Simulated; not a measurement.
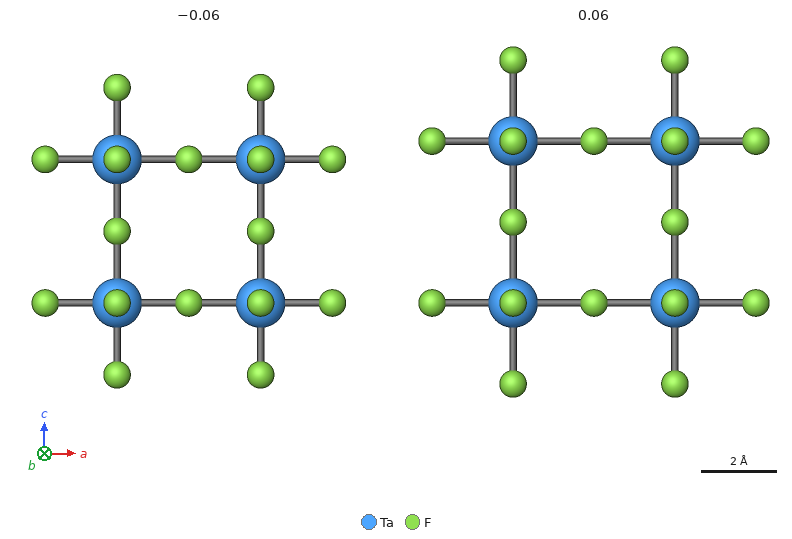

A crystal of TaF$_{3}$ (set up in Pm-3m), under equal strain along all axes (cell held, atoms fixed by symmetry), with energies (extrapolated to zero smearing) counted from the relaxed crystal, which is the row at zero. The picture shows the first and the last member. Style: ball-and-stick. Shown: the cell of the calculation, along the b axis.

Computed with an electronic-structure code: DFT PBEsol, scalar-relativistic, plane waves, PAW. Settings: plane-wave cutoff 420 eV; k-point mesh 14 × 14 × 14; occupations gaussian; smearing width 0.1 eV; no spin polarisation.

```csv
strain,energy (meV/atom),a (Å)
−0.06,245.60,3.831
−0.04,101.35,3.912
−0.02,23.50,3.994
0.0,0.00,4.076
0.02,20.65,4.157
0.04,?,?
0.06,161.31,4.320
```

### Fill in the missing row.

A parabola through three neighbouring rows (0.0, 0.02, 0.06) gives, with Lagrange weights, (−0.3333)(0.00) + (1.0000)(20.65) + (0.3333)(161.31) = 74.41 meV/atom. The calculation gives 76.83 meV/atom (a = 4.239 Å). The estimate is 2.42 meV/atom too low. From the first member to the last: F–Ta 1.915 → 2.160 Å.

The whole series:

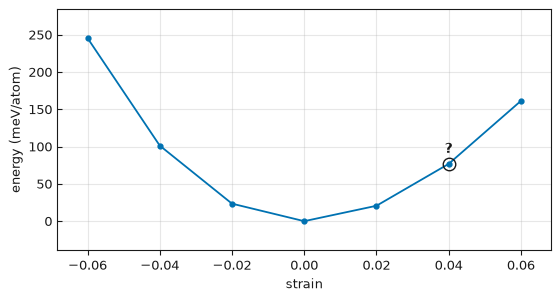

Each member starts from this one structure; whether another phase lies lower wasn't checked.

Timing: 7 of the runs behind this (PBEsol single point; inputs of 4 atoms) needed 9.4 to 13 s of wall time each (median 10 s), on one thread of Arm Neoverse V1. Launch command: `dft run input.yaml --threads 1 --pin off --max-ram 2560MiB --backend cpu --events-out ev --progress --plain --runs-dir out`. The hosts were shared with other jobs. The program was a development build.
